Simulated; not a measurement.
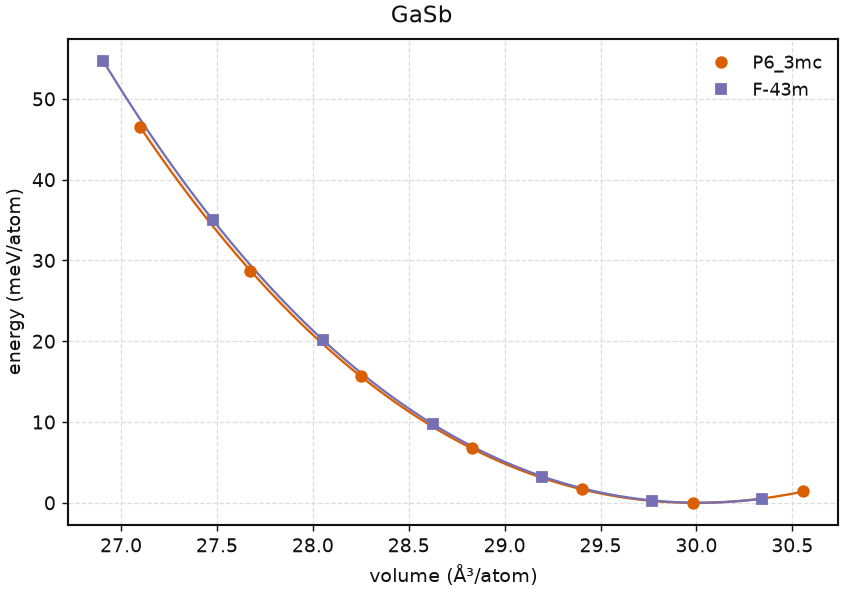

Plotted: energy against volume, with one curve for each structure, for GaSb. Each energy curve has its own zero, so the curves don't rank the structures.

Method: plane-wave DFT, no spin polarisation; energies at scaled volumes of the given cell, shape and fractions fixed, counted from the fit's minimum, third-order Birch-Murnaghan fit. Level: PBE.

| setting | value |
| --- | --- |
| occupations | Fermi–Dirac |
| smearing width | 0.05 eV |

Settings that differ: P6_3mc: density cutoff 1680 eV, wave cutoff 420 eV, k mesh 7×7×4, potentials built-in PAW; F-43m: density cutoff 14400 eV, wave cutoff 3600 eV, k mesh 8×8×8, potentials JTH PAW.

Tabulate the plotted points.

P6_3mc:
| volume (Å³/atom) | energy (meV/atom) |
| --- | --- |
| 27.10 | 46.55 |
| 27.67 | 28.70 |
| 28.25 | 15.64 |
| 28.83 | 6.76 |
| 29.40 | 1.66 |
| 29.98 | −0.02 |
| 30.56 | 1.41 |

F-43m:
| volume (Å³/atom) | energy (meV/atom) |
| --- | --- |
| 26.91 | 54.72 |
| 27.48 | 34.97 |
| 28.05 | 20.18 |
| 28.62 | 9.76 |
| 29.20 | 3.24 |
| 29.77 | 0.27 |
| 30.34 | 0.49 |

Caveats: shape and atomic fractions are frozen while scaling, which makes layered, chain and framework solids too stiff.

Timing: of two timed runs behind this (PBE equation of state; inputs of 2 to 4 atoms), the shorter needed 38 s of wall time and the longer 2.9 min, on 2 threads of Arm Neoverse V1 or Intel Xeon Platinum 8488C (Sapphire Rapids). The hosts were shared with other jobs. The program was a development build.
